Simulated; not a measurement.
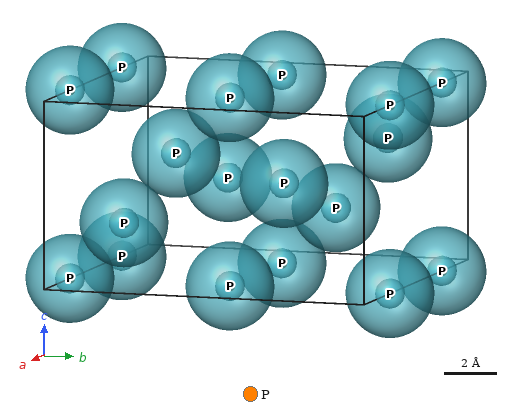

P. Isosurface of the electron localisation function at 0.7 (cyan), seen slightly off an axis. Core shells and regions of very low density are left out.

Space group Cmme; a structure from a database of computed crystals, not necessarily the ambient phase; changed on purpose from its base cell (strain +0.0150 x Voigt [0, 0, 0, 0, 0, 1], atoms carried along); spin-polarised.

Computed with DFT PBEsol, scalar-relativistic, plane waves, PAW.

Core electrons are frozen (PAW), and the valence fields are smoothed inside the atomic spheres.

```cif
data_structure
_symmetry_space_group_name_H-M 'P 1'
_symmetry_Int_Tables_number 1
_cell_length_a 12.9132
_cell_length_b 13.1083
_cell_length_c 7.4000
_cell_angle_alpha 90.000
_cell_angle_beta 90.000
_cell_angle_gamma 90.000
_cell_volume 1252.60
loop_
_atom_site_label
_atom_site_type_symbol
_atom_site_fract_x
_atom_site_fract_y
_atom_site_fract_z
_atom_site_occupancy
P1 P 0.25000 0.00000 0.00000 1
P2 P 0.75000 0.50000 0.00000 1
P3 P 0.75000 0.00000 0.00000 1
P4 P 0.25000 0.50000 0.00000 1
P5 P 0.50000 0.25000 0.62500 1
P6 P 0.00000 0.75000 0.62500 1
P7 P 0.00000 0.25000 0.37500 1
P8 P 0.50000 0.75000 0.37500 1
```

> What do the ELF domains correspond to?

The surface consists of eight regions wrapped around P (the valence shell of each), counted in one cell of 8 atoms. Any copies at cell faces, edges or corners count once.

Cost: the PBEsol single point behind this (4 atoms in its input) took 24 s (wall time) on one thread of Intel Xeon 6975P-C (Granite Rapids), with a peak memory of 0.99 GiB. Launch command: `dft run input.yaml --threads 1 --pin off --max-ram 2560MiB --backend cpu --events-out ev --progress --plain --runs-dir out`. The host was shared, so the time is rough. The program was a development build.
